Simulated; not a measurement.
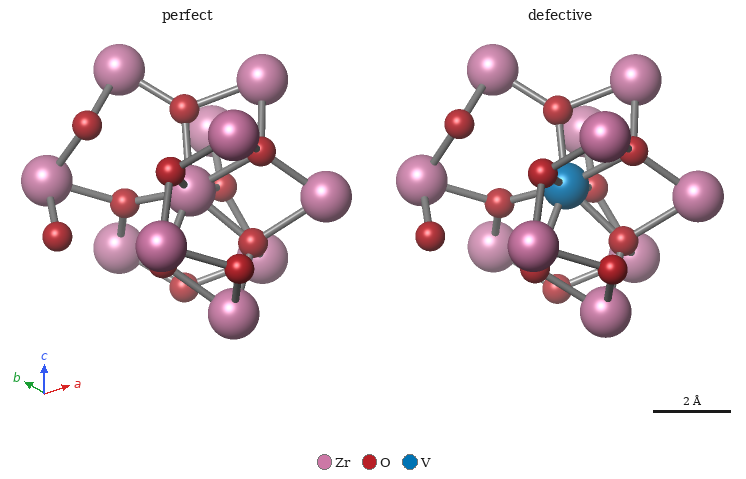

Left: perfect ZrO2. Right: the same region with one point defect, after relaxing the atoms in a supercell of 48 sites. The picture is a ball-and-stick view of the atoms within 3.8 Å of one point, seen from a free direction.

Theory: DFT PBE, scalar-relativistic, plane waves, PAW. Set-up: plane-wave cutoff 420 eV; k-point mesh 2 × 2 × 2; occupations gaussian; smearing width 0.01 eV; mesh shifted by (0.5, 0.5, 0.5); collinear spin. The cell is small and the k-mesh coarse, so the numbers are rough. A uniform background neutralises the charged cell. The axes drawn are those of the host's conventional cell.

**Which defect is it?**

A zirconium atom is replaced by vanadium.

The charge state of the cell is −1.

**What does the relaxation do around it?**

In the host the Zr atom has 7 O at 2.04 to 2.30 Å; the V atom ends with 6 O at 2.00 to 2.18 Å. Of the host's atoms, an oxygen atom moves furthest from its site, by 0.16 Å. The V atom itself moves about 0.15 Å from where it was put, the exact value depending on how a shift of the host is counted. The cell's net moment is 2.00 μB.

Cost: one of the runs behind this, the PBE single point (48 atoms in its input), took 19 s of wall time on 4 threads of Arm Neoverse V2, with a peak memory of 2.5 GiB. Command: `dft run input.yaml --threads 4 --pin off --max-ram 10240MiB --backend cpu --events-out ev --progress --plain --runs-dir out`. The machine was shared, so the time is rough. The program was a development build.
